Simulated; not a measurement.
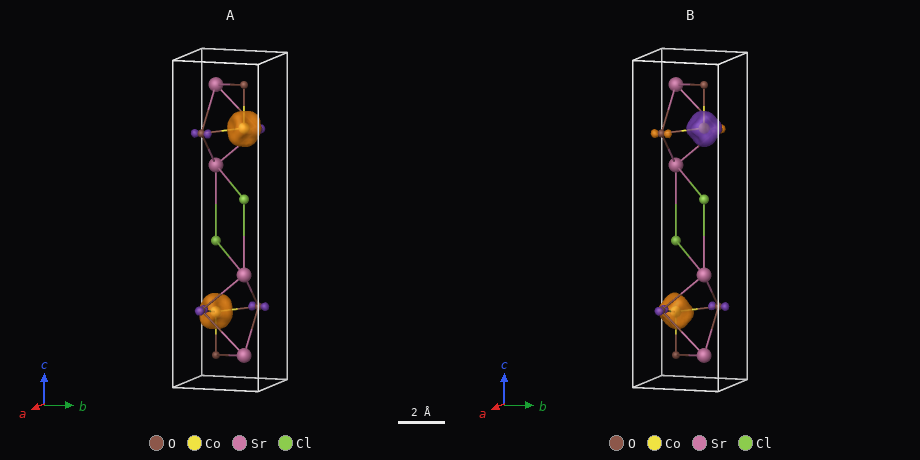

Figure. Sr2CoClO3. Spin density of two self-consistent states of the same cell, at +0.3 (orange) and −0.3 e/Å³ (purple).

Space group P4/nmm; not relaxed (largest force 0.7 eV/Å); Hubbard U of 6.38 eV on Co d only; spin-polarised.

Theory: DFT, PAW plane waves, PBE+U.

Core electrons are frozen (PAW), and the valence fields are smoothed inside the atomic spheres.

Which magnetic state is the more stable, and how do they differ?

Answer. State A: parallel moments (a ferromagnetic arrangement) in this solution; Co: +2.2 μB (×2) in one cell of 14 atoms, with smaller moments on O (up to −0.18 μB). State B: antiferromagnetic in this solution, which needn't be the ground state, with nearest magnetic neighbours parallel and the sign changing further off; Co: +2.2 μB and −2.2 μB in one cell of 14 atoms, with smaller moments on O (±0.17 μB). State A lies lower by 3 meV per atom.

Of two timed runs behind this (inputs of 14 atoms), the shorter took 8 min of wall time and the longer 13 min, on 2 threads (processor not recorded). The program was a development build.
